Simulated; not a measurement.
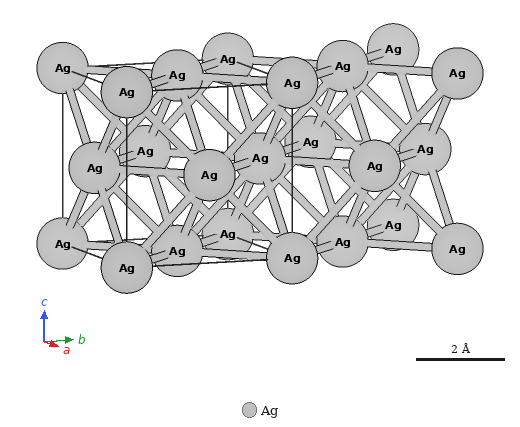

*The input geometry (ball-and-stick view of the cell 4 times as large as that of the calculation, set on its symmetry axes, repeated 1 × 2 × 1, seen slightly off an axis).*

Near neighbours in the crystal (not all of them lie inside the picture): Ag has 12 Ag at 2.86 Å.

Ag: field-gradient calculation

System: Ag (Fm-3m, 1 atom in the cell).
Method: DFT, LDA, PAW with the program's default frozen-core files, scalar-relativistic, no spin polarisation.

The structure derives from an entry of the Crystallography Open Database. Its volume is 0.97 times that of the source entry. It belongs to a series of runs on one base structure; here: volume scaled by 0.97, PAW files.

## The program's output
```
Ag: output.efg is read without spin–orbit coupling, which moves field gradients at and beside such atoms by some per cent and up to a factor of two; PAW files take it under magnetization.noncollinear and magnetization.spin_orbit
Engine: dft, aarch64-unknown-linux-gnu
Pseudopotentials: kind: paw
Pseudopotential: Ag, paw, valence charge 19, recommended cutoff 420 eV (normal), Ag.paw
Functional definition: SPW92
  exchange = slater_x
  correlation = pw_c
Crystal: 1 atoms, lattice volume = 16.545 Å³
Basis set: ecut = 420 eV, 331 PW (Γ)
Bands: 14, of which v1, the nominal top of the filled ones, is band 10 counted from 1 (9 counted from 0)
Symmetry: 48 space group operations
Space group: Fm-3m (ITA 225), of the structure as read, at distance tolerance 2.5e-5 Å
k-points: 120 of 3375
Non-local potential: Ag, projectors of the file, l = 0: 3, l = 1: 2, l = 2: 2, l = 3: 1
PAW form: soft (Blöchl's): semilocal exchange-correlation on the pseudo side does not see the compensation charge
PAW frozen core: Ag, regenerated for the run's functional, and the local potential with it (the file was generated under x = pbe(κ = 0.804, μ = 0.2195149727645171), c = pbe(β = 0.06672455060314922))
PAW one-centre angular grid: Ag, 590 points (default); XC on 64 Gauss nodes
Initial density: superposition of atomic densities (neutral atoms: chi_scale 0, normalization atom), corrected by the library's trained network
Initial wavefunctions: pseudopotential atomic-orbital guess
Functional: x = slater, c = lda
SCF iter   1: F=—  HF=-7458.153153 eV  |F-HF|=—  |Δ(HF+E_count)|=         —  Δρ=1.42e-2  dr2=2.83e-2  ethr=1.77e-3  ⟨swp⟩=4.7  Hψ=8541  notcnv=0
preconditioner: auto → none  [metal: Δε(μ)=0.153 eV  Ē_g=16.346 eV  σ=0.050 eV  W_gap=0.46  n_scr=8 (ndim 8)  ℏωp=30.3 eV  f_vac=0.000  D(μ)=0.41/eV (n_scr^D=0)  sad-step TF]
SCF iter   2: F=—  HF=-7458.144903 eV  |F-HF|=—  |Δ(HF+E_count)|=   8.25e-3  Δρ=4.62e-3  dr2=2.35e-3  ethr=1.49e-4  ⟨swp⟩=2.4  Hψ=3279  notcnv=0  defer=32
SCF iter   3: F=—  HF=-7458.144137 eV  |F-HF|=—  |Δ(HF+E_count)|=   7.66e-4  Δρ=1.38e-3  dr2=7.63e-5  ethr=1.24e-5  ⟨swp⟩=2.4  Hψ=2239  notcnv=0  defer=32
SCF iter   4: F=—  HF=-7458.144127 eV  |F-HF|=—  |Δ(HF+E_count)|=   1.04e-5  Δρ=1.69e-4  dr2=1.04e-6  ethr=4.01e-7  ⟨swp⟩=2.0  Hψ=2756  notcnv=0  defer=32
iter 5 did not close the SCF: its close was put off for the readings that it lacked (scf_convergence_deferred on its scf_iter line)
SCF iter   5: F=-7458.144127 eV  HF=-7458.144127 eV  |F-HF|=2.00e-8  |Δ(HF+E_count)|=   5.08e-7  Δρ=1.57e-5  dr2=2.92e-8  ethr=5.46e-9  ⟨swp⟩=2.0  Hψ=2152  notcnv=0  defer=32
SCF iter   6: F=-7458.144127 eV  HF=-7458.144127 eV  |F-HF|=2.68e-10  |Δ(HF+E_count)|=   5.53e-9  Δρ=1.52e-6  dr2=3.13e-10  ethr=1.54e-10  ⟨swp⟩=5.0  Hψ=8359  notcnv=0
SCF 1 converged in 6 iterations: F = -7458.144127 eV  dr2 = 3.13e-10
  greatest PAW one-centre occupation: 1.002 electrons in one spin orbital (limit 2), on the Ag atom at site 0 (counted from 0), in its partial waves of l = 0
```

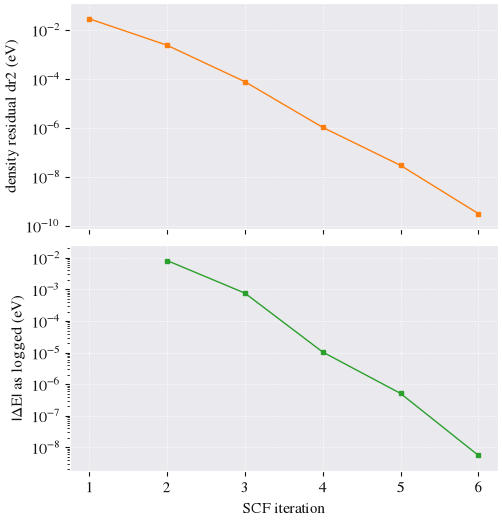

*Convergence of the self-consistent field: density residual dr2 and size of the energy change against the SCF iteration.*

The residual falls at every step.

```
SCF converged after 6 iterations
Free energy (F): -7458.144127 eV
Harris-Foulkes:  -7458.144127 eV  (|F-HF|=2.68e-10)
Internal energy: -7458.140813 eV  (E = F + TS)
E sigma→0 (E₀):  -7458.142470 eV
Entropy (-TS):   -0.003315 eV (-3.315 meV/atom)
Fermi energy:    17.786123 eV
--- Per-component energies (eV) ---
  E_band       = -228.809221
  E_kinetic    = 527.738927
  E_local      = -2150.481603  (includes V_loc(G=0)·N_el)
  E_nonlocal   = 86.280141
  E_hartree    = 977.752417
  E_xc         = -183.988696
  E_vxc        = -235.006908  (∫ρ·V_xc dr)
  E_paw        = -3770.083347  (= ΣΔE_a)
  E_vpaw       = -412.845984  (= ΣTr[D̂ρ^β])
  E_aug_tail   = 0.000259  (compensation charges beyond the density's cutoff)
  E_ewald      = -2946.083718
  E_core_change = 0.724807  (= ΣΔE_core)
  E_smearing   = -0.003315  (= −TS)
  E_closure    = -0.000000  (closes the sum)
  Σ components = -7458.144127   (vs F -7458.144127, Δ=0.00e0)
--- Forces (eV/Å), atoms counted from 1 ---
  atom   1  Ag    -0.00000000     0.00000000    -0.00000000
  max |Σ_I F_I| component: 1.19e-31 eV/Å
--- Stress (GPa, compression-positive) ---
       -4.271560      -0.000000       0.000000
        0.000000      -4.271560       0.000000
        0.000000       0.000000      -4.271560
  P = ⅓ Tr σ = -4.2716 GPa (-42.716 kbar)
--- PAW observables at the nuclei: V_zz in 10²¹ V/m², potentials from the cell's mean, atoms counted from 1 ---
  atom   1  Ag V_zz =    -0.000000   η = 0.0000   by run symmetry: forbidden
            electrostatic potential = -7483.565955 V   contact ρ = 944553.477526 e/Å³
--- Band table (eV; the first three rows and the last of 120) ---
  k-point 0: bands = ["-74.1895", "-37.6337", "-37.6337", "-37.6337", "9.5546", "12.7764", "12.7764", "12.7764", "13.8910", "13.8910", "33.5953", "37.2692", "37.2692", "37.2692"]
  k-point 1: bands = ["-74.1887", "-37.6419", "-37.6350", "-37.6350", "9.6974", "12.7418", "12.8172", "12.8172", "13.8752", "13.8752", "33.6380", "36.1892", "37.3474", "37.3474"]
  k-point 2: bands = ["-74.1862", "-37.6649", "-37.6384", "-37.6384", "10.1023", "12.6715", "12.9155", "12.9155", "13.8522", "13.8522", "33.0949", "34.7169", "37.5316", "37.5316"]
  k-point 119: bands = ["-74.1631", "-37.7631", "-37.7547", "-37.7042", "11.8316", "12.3106", "12.6448", "13.8994", "14.9271", "23.3226", "23.3314", "25.0087", "26.5821", "39.4286"]
```

## File rho_z.tsv
```
# z_ang	rho[e/angstrom^3]
# format = dft-planar-average/11
# lattice	0.000000000	2.022461215	2.022461215
# lattice	2.022461215	0.000000000	2.022461215
# lattice	2.022461215	2.022461215	0.000000000
# sites	1
# site	47	0.000000000	0.000000000	0.000000000
0.000000	2.678312e0
0.143010	2.554440e0
0.286019	2.217367e0
0.429029	1.754429e0
0.572038	1.270367e0
0.715048	8.524198e-1
0.858058	5.480364e-1
1.001067	3.613326e-1
1.144077	2.640422e-1
1.287086	2.192447e-1
1.430096	2.057947e-1
1.573106	2.192447e-1
1.716115	2.640422e-1
1.859125	3.613326e-1
2.002134	5.480364e-1
2.145144	8.524198e-1
2.288154	1.270367e0
2.431163	1.754429e0
2.574173	2.217367e0
2.717182	2.554440e0
```

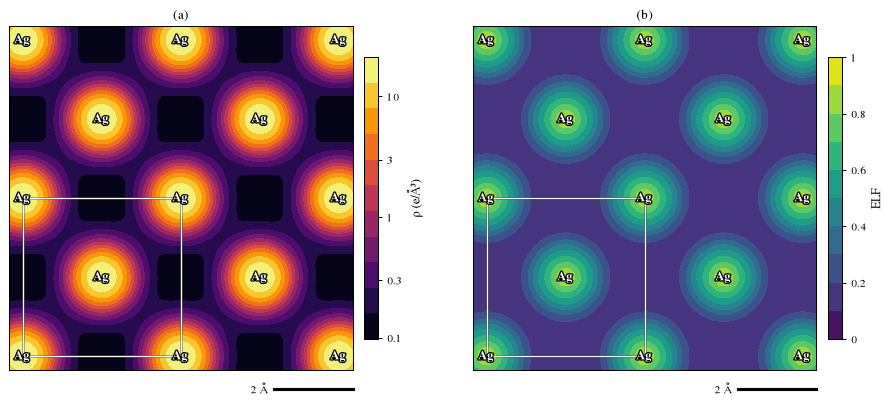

*(a) valence charge density (pseudo); (b) ELF on the (100) plane of the conventional cell.*

Ag–Ag (2.86 Å): ρ at the midpoint is about 0.23 e/Å³; the ELF is about 0.15 at the midpoint; no localised pair between them. Away from the nuclei the density in this plane falls to 0.1 e/Å³ at its lowest. The strong features right at Ag lie inside the PAW spheres (semicore, d or f shells) and say nothing about bonding. The plotted fields are those of the smooth pseudo-waves, so they aren't physical inside the PAW spheres.

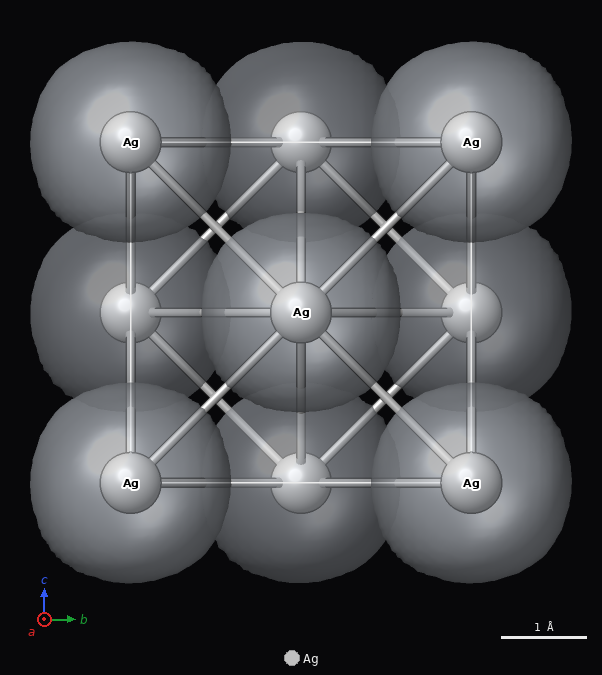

*Isosurface of the valence electron density at 0.3 e/Å³ (grey), seen along the a axis. Sticks mark near contacts. The outline is the cell set on symmetry axes.*

At this value the density breaks into separate islands; it holds about 90 % of the electrons treated as valence (semicore included). It is pinched off along the Ag–Ag (2.86 Å) contacts. On the grid the lowest density along these lines, outside the cores, is 0.23 e/Å³ (Ag–Ag, 2.86 Å).

This output came from the following input.

## Input file
```yaml
crystal:
  lattice:
    - [0.0, 2.0224612152, 2.0224612152]
    - [2.0224612152, 0.0, 2.0224612152]
    - [2.0224612152, 2.0224612152, 0.0]
  atoms:
    - { symbol: Ag, position: [0.0, 0.0, 0.0] }
kpoints:
  mp_grid: { grid: [15, 15, 15] }
scf:
  occupations: { method: fermi_dirac, width: 0.05 }
hamiltonian:
  xc: lda
  pseudopotentials: { kind: paw }
output:
  forces: true
  stress: true
  eigenvalues: true
  efg: { contact_densities: true }
  write_density: true
  write_potential: true
  elf: true
  volumetric_format: npy
```

Launch command:
```bash
dft run input.yaml --threads 1 --pin off --max-ram 3072MiB --backend cpu --events-out ev --progress --plain --runs-dir out
```

## Key numbers

```tsv
quantity	value
outcome	converged
space group (tolerance 0.01 Å)	Fm-3m (225)
electrons treated	19
free energy	−7458.1441 eV
Fermi energy	17.786 eV
pressure	−4.27 GPa
field gradient V_zz (10²¹ V/m²)	zero at all sites
largest force (length of the vector)	under 0.001 eV/Å
hardware	1 thread of Arm Neoverse V1, 24 GiB of memory available, shared host
wall time	2.9 s
peak memory	0.33 GiB
```

## Remarks

Warnings of the run: the field gradients leave out spin–orbit coupling.
